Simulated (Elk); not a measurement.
## Run report: SmCu, field-gradient calculation (part 1 of 2)

System: SmCu (Pm-3m, 2 atoms in the cell).
Method: DFT, PBE, all-electron APW+lo, Dirac cores, scalar-relativistic bands, spin-polarised (Elk 11.2.3 (patched build)).

The structure derives from a Materials Project entry. The run did not end well. It belongs to a series of runs on one base structure; here: gmaxvr = 8.

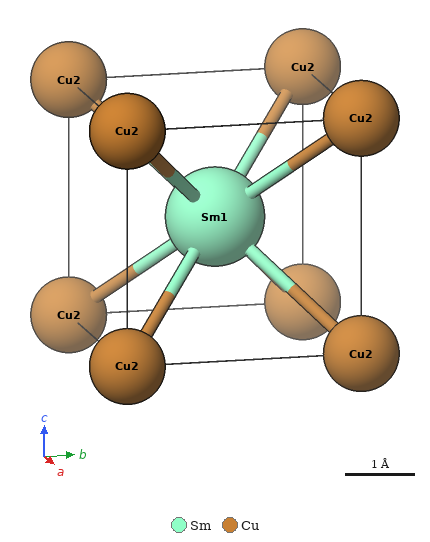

The structure as given in the input (ball-and-stick view of the cell of the calculation, seen slightly off an axis; atoms are numbered from 1 in the order of the input).

**Input (elk.in)**
```
tasks
  0
  110
  115
  15

xctype
  20

rgkmax
  8.0

gmaxvr
  8

lmaxapw
  10

lmaxo
  7

lmaxi
  3

nrmtscf
  2.0

nempty
  8

epspot
  1e-06

epsengy
  1e-05

maxscl
  120

hmaxvr
  6.0

lradstp
  4

swidth
  0.001

reducebf
  0.5

spinpol
  .true.

tforce
  .true.

sppath
  './'

avec
  6.65481310881 0.00000000000 0.00000000000
  0.00000000000 6.65481310881 0.00000000000
  0.00000000000 0.00000000000 6.65481310881

atoms
  2
  'Sm.in'
  1
  0.500000000000 0.500000000000 0.500000000000   0.000 0.000 -0.500
  'Cu.in'
  1
  0.000000000000 0.000000000000 0.000000000000   0.000 0.000 0.000

ngridk
  9 9 9
```

**Standard output**
```
┌─────────────────────────────────┐
│ Elk code version 11.2.3 started │
└─────────────────────────────────┘

┌──────────────────┐
│ Current task : 0 │
└──────────────────┘

Info(findsymcrys): atomic basis shift (lattice) :
  0.5000000000      0.5000000000      0.5000000000
See GEOMETRY.OUT for new atomic positions

Warning(init1): few empty states an atom for a second variation :    8.000000000
 they are its basis, with spin, DFT+U, afieldc (12 by default), in Hartree-Fock and RDMFT; 30 and more for pressures

Warning(gndstate): failed to reach self-consistency after 120 loops

Warning(gndstate): core states of species 2 leak from the muffin-tin :   0.1565274972E-03

Warning(gndstate): forces or DFT+U at lmaxo under 8 : 7
 silicon's forces are 2 per cent off at 6: type lmaxo 8 and lmaxapw 10

Warning(gndstate): forces can be off the total's slope: 2 to 8 per cent in diamond at rgkmax 7
 and under, 4e-4 Ha/bohr in iron by PBE: check them with a larger rgkmax

┌────────────────────┐
│ Current task : 110 │
└────────────────────┘

Warning(init1): few empty states an atom for a second variation :    8.000000000
 they are its basis, with spin, DFT+U, afieldc (12 by default), in Hartree-Fock and RDMFT; 30 and more for pressures

Info(mossbauer):
 Mossbauer parameters written to MOSSBAUER.OUT

┌────────────────────┐
│ Current task : 115 │
└────────────────────┘

Info(writeefg): electric field gradient written to EFG.OUT

┌───────────────────┐
│ Current task : 15 │
└───────────────────┘

Warning(init1): few empty states an atom for a second variation :    8.000000000
 they are its basis, with spin, DFT+U, afieldc (12 by default), in Hartree-Fock and RDMFT; 30 and more for pressures

Info(writelsj):
 muffin-tin L, S and J expectation values written to LSJ.OUT

┌──────────────────┐
│ Elk code stopped │
└──────────────────┘
```

**INFO.OUT (set-up, first and last loops)**
```
┌─────────────────────────┐
│ Elk code version 11.2.3 │
└─────────────────────────┘

All units are atomic (Hartree, Bohr, etc.)

┌─────────────────────────────────────────────────┐
│ Ground-state run starting from atomic densities │
└─────────────────────────────────────────────────┘

Lattice vectors :
   6.654813109       0.000000000       0.000000000
   0.000000000       6.654813109       0.000000000
   0.000000000       0.000000000       6.654813109

Reciprocal lattice vectors :
  0.9441565382       0.000000000       0.000000000
   0.000000000      0.9441565382       0.000000000
   0.000000000       0.000000000      0.9441565382

Unit cell volume      :    294.7186304
Brillouin zone volume :   0.8416509439

Muffin-tin inner radius fraction :   0.1000000000E-01

Nuclei treated as point charges

Species : 1 (Sm)
 parameters loaded from : Sm.in
 name : samarium
 nuclear charge    :   -62.00000000
 electronic charge :    62.00000000
 atomic mass :    274089.5128
 muffin-tin radius :    2.800000000
 number of radial points in muffin-tin :   1397
 inner part over the whole radius :   0.9551059188E-02
 number on inner part of muffin-tin    :   1013
 approximate nuclear radius :   0.9496109131E-04
 number of mesh points to nuclear radius :    547
 atomic positions (lattice), magnetic fields (Cartesian) :
  1 :   0.00000000  0.00000000  0.00000000    0.00000000  0.00000000 -0.50000000

Species : 2 (Cu)
 parameters loaded from : Cu.in
 name : copper
 nuclear charge    :   -29.00000000
 electronic charge :    29.00000000
 atomic mass :    115837.2717
 muffin-tin radius :    2.400000000
 number of radial points in muffin-tin :    997
 inner part over the whole radius :   0.9380988283E-02
 number on inner part of muffin-tin    :    713
 approximate nuclear radius :   0.7406004541E-04
 number of mesh points to nuclear radius :    365
 atomic positions (lattice), magnetic fields (Cartesian) :
  1 :   0.50000000  0.50000000  0.50000000    0.00000000  0.00000000  0.00000000

Total number of atoms per unit cell :    2
Total muffin-tin volume :    149.8581584
 ratio of muffin-tin to unit cell volume :   0.5084787418

Spin treatment :
 spin-polarised
 global magnetic field (Cartesian) :    0.000000000       0.000000000       0.000000000
 collinear magnetisation in z-direction

Number of Bravais lattice symmetries :   48
Number of crystal symmetries         :   48
Crystal has inversion symmetry
Real symmetric eigensolver will be used

k-point grid :      9     9     9
k-point offset :    0.000000000       0.000000000       0.000000000
k-point set is reduced with full crystal symmetry group
Total number of k-points :       35

Muffin-tin radius times maximum |G+k| :    8.000000000
 using average radius
Maximum |G+k| for APW functions       :    3.076923077
Maximum (1/2)|G+k|²                   :    4.733727811
Maximum |G| for potential and density :    8.000000000
Constant for pseudocharge density :    6
 order of it for each species :   13  13
 order of it for pair densities of each species (exact exchange by exxq0 0: 14) :   13  11
Radial integration step length :    4

G-vector grid sizes :     18    18    18
Number of G-vectors :     2517

Maximum angular momentum used for
 APW functions            :   10
 outer part of muffin-tin :    7
 inner part of muffin-tin :    3

Total nuclear charge    :   -91.00000000
Total core charge       :    58.00000000
Total valence charge    :    33.00000000
Total excess charge     :    0.000000000
Total electronic charge :    91.00000000

Effective Wigner radius, rₛ :   0.9178235486

Number of empty states         :     16
Total number of valence states :     66
Total number of core states    :     58

Third-order local-orbitals added for an l without core states : T
Total number of local-orbitals :     56

Exchange-correlation functional :     20     0     0
 Perdew-Burke-Ernzerhof, Phys. Rev. Lett. 77, 3865 (1996)
 gradient requirement :    1
 generalised gradient approximation (GGA)

Smearing type :    3
 Fermi-Dirac
Smearing width :   0.1000000000E-02
Effective electronic temperature (K) :    315.7750248

Mixing type :    3
 Broyden mixing, J. Phys. A: Math. Gen. 17, L317 (1984)

Kohn-Sham potential initialised from atomic data

┌──────────────────────────────┐
│ Self-consistent loop started │
└──────────────────────────────┘

┌─────────────────┐
│ Loop number : 1 │
└─────────────────┘

Energies :
 Fermi                       :     0.22189117199032
 sum of occupied eigenvalues :     -7376.2991137601
 electron kinetic            :      12949.726747061
 core electron kinetic       :      12655.801338258
 Coulomb                     :     -24737.128427923
 Coulomb potential           :     -20045.675754642
 nuclear-nuclear             :     -1215.3984232290
 electron-nuclear            :     -27024.811164136
 Hartree                     :      3503.0811594427
 Madelung                    :     -14714.290550602
 xc potential                :     -280.10888550001
 xc effective B-field        :    -0.15438438982954
 external B-field            :      0.0000000000000
 exchange                    :     -295.58452008847
 correlation                 :     -4.8714379807374
 electron entropic           :    -0.12435615272311E-02
 total energy                :     -12087.858882493
 (external B-field energy excluded from total)

Density of states at Fermi energy :    366.6106589
 (states/Hartree/unit cell)

Estimated indirect band gap :   0.2215966522E-03
 from k-point 20 to k-point 25
Estimated direct band gap   :   0.1134659200E-02
 at k-point 4

Charges :
 core                        :    58.00000000
 valence                     :    33.00000000
 interstitial                :    4.116740317
 muffin-tins (core leakage)
  species : 1 (Sm)
   atom 1                    :    58.75507128     (  0.3025571314E-04)
  species : 2 (Cu)
   atom 1                    :    28.12818840     (  0.1758213981E-03)
 total in muffin-tins        :    86.88325968
 total calculated charge     :    90.99961680
 total charge                :    91.00000000
 error                       :   0.3832030953E-03

Moments :
 interstitial                :   0.3352448433
 muffin-tins
  species : 1 (Sm)
   atom 1                    :    3.550283342
  species : 2 (Cu)
   atom 1                    :   0.7169658998E-01
 total in muffin-tins        :    3.621979932
 total moment                :    3.957224775

┌─────────────────┐
│ Loop number : 2 │
└─────────────────┘

Energies :
 Fermi                       :     0.21243071709126
 sum of occupied eigenvalues :     -7377.2875984357
 electron kinetic            :      12955.642904642
 core electron kinetic       :      12654.274070091
 Coulomb                     :     -24745.075080454
 Coulomb potential           :     -20033.086548576
 nuclear-nuclear             :     -1215.3984232290
 electron-nuclear            :     -27053.324526128
 Hartree                     :      3523.6478689031
 Madelung                    :     -14728.531806166
 xc potential                :     -299.56289449584
 xc effective B-field        :    -0.19893120782616
 external B-field            :      0.0000000000000
 exchange                    :     -296.15586418919
 correlation                 :     -4.8736412645332
 electron entropic           :    -0.13523832603018E-02
 total energy                :     -12090.463033649
 (external B-field energy excluded from total)

Density of states at Fermi energy :    407.5047098
 (states/Hartree/unit cell)

Estimated indirect band gap :   0.2509804309E-03
 from k-point 18 to k-point 10
Estimated direct band gap   :   0.4190687414E-03
 at k-point 8

Charges :
 core                        :    58.00000000
 valence                     :    33.00000000
 interstitial                :    3.910762515
 muffin-tins (core leakage)
  species : 1 (Sm)
   atom 1                    :    59.08982760     (  0.2966390710E-04)
  species : 2 (Cu)
   atom 1                    :    27.99940989     (  0.1750090964E-03)
 total in muffin-tins        :    87.08923748
 total calculated charge     :    90.99970752
 total charge                :    91.00000000
 error                       :   0.2924801682E-03

Moments :
 interstitial                :   0.3507942485
 muffin-tins
  species : 1 (Sm)
   atom 1                    :    4.060747784
  species : 2 (Cu)
   atom 1                    :   0.9464987506E-01
 total in muffin-tins        :    4.155397659
 total moment                :    4.506191907

RMS change in Kohn-Sham potential (target) :    2.420795243     (  0.1000000000E-05)
Absolute change in total energy (target)   :    2.604151156     (  0.1000000000E-04)

[... loops left out ...]

┌───────────────────┐
│ Loop number : 119 │
└───────────────────┘

Energies :
 Fermi                       :     0.26980389177907
 sum of occupied eigenvalues :     -7373.8121006426
 electron kinetic            :      12997.845942477
 core electron kinetic       :      12656.499779808
 Coulomb                     :     -24783.327459074
 Coulomb potential           :     -19974.501334222
 nuclear-nuclear             :     -1215.3984232290
 electron-nuclear            :     -27188.506121143
 Hartree                     :      3620.5770852981
 Madelung                    :     -14796.076791963
 xc potential                :     -396.74119159841
 xc effective B-field        :    -0.41547304820995
 external B-field            :      0.0000000000000
 exchange                    :     -299.43663580993
 correlation                 :     -4.8869080010741
 electron entropic           :    -0.10415152359332E-02
 total energy                :     -12089.806101923
 (external B-field energy excluded from total)

Density of states at Fermi energy :    313.2010659
 (states/Hartree/unit cell)

Estimated indirect band gap :   0.2763542808E-03
 from k-point 21 to k-point 1
Estimated direct band gap   :   0.6864949285E-03
 at k-point 34
```

The Elk run behind this (2 atoms in its input) lasted 15 min of wall time on one thread (processor not recorded).
